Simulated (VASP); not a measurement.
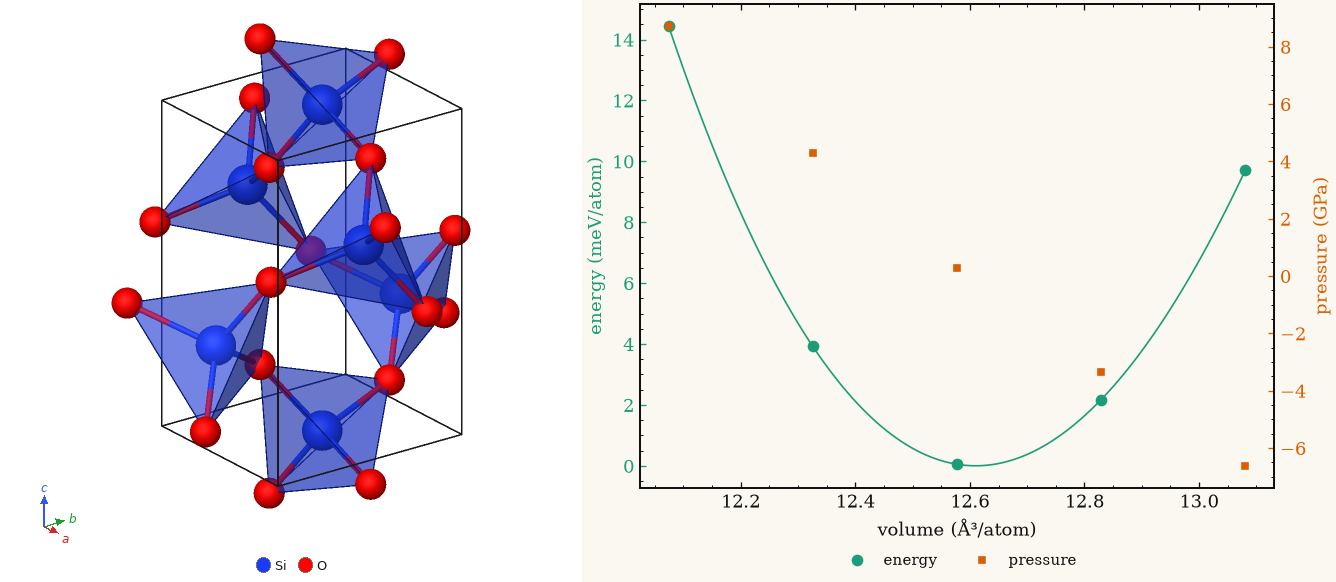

How it was computed, with VASP 6.6.1: plane-wave DFT, no spin polarisation; energies at scaled volumes of the given cell, shape and fractions fixed, counted from the fit's minimum, third-order Birch-Murnaghan fit. Level: PBE with D3(BJ).

k mesh 6×6×4; occupations Gaussian; smearing width 0.02 eV; potentials VASP PAW PBE potentials, recommended; wave cutoff 520 eV.

Cell as given: a = 4.912 Å, b = 4.912 Å, c = 5.418 Å, α = 90.00°, β = 90.00°, γ = 120.00°; 9 atoms.

Figure. Energy and pressure against volume for SiO₂, space group P3_121 (No. 152). The conventional cell is drawn beside the plot.

A third-order Birch–Murnaghan fit gives V0 = 12.61 Å³/atom, B0 = 189 GPa and B′ = 4.2. The energy is 14.44 meV/atom at volume 12.07 Å³/atom and 9.70 meV/atom at 13.08 Å³/atom; the lowest computed point is at volume 12.58 Å³/atom (0.05 meV/atom), and no other minimum shows among the points. The pressure falls from 8.72 GPa at volume 12.07 Å³/atom to −6.62 GPa at 13.08 Å³/atom, and changes sign near 12.60 Å³/atom.

Caveats: the atomic fractions, and in a volume scan the shape, are frozen while scaling, which makes layered, chain and framework solids too stiff.

Input of the run:
```
SYSTEM = SiO2
PREC = Accurate
ENCUT = 520
EDIFF = 1E-7
ISMEAR = 0
SIGMA = 0.02
LREAL = .False.
LASPH = .True.
NELM = 80
ALGO = Normal
ISIF = 2
LWAVE = .False.
LCHARG = .False.
GGA = PE
IVDW = 12
KPAR = 4
```

Run as:
```bash
cat potpaw_PBE.64/Si/POTCAR potpaw_PBE.64/O/POTCAR > POTCAR
mpirun -np 4 vasp_std > vasp.out
```

Run times: 6 timed runs behind this (PBE+D3(BJ) equation of state; inputs of 9 atoms) took 17 s to 1.7 min of wall time each (median 22 s), on 4 MPI ranks of Intel Xeon Platinum 8259CL (Skylake/Cascade Lake). The hosts were shared with other jobs, which can slow a run.
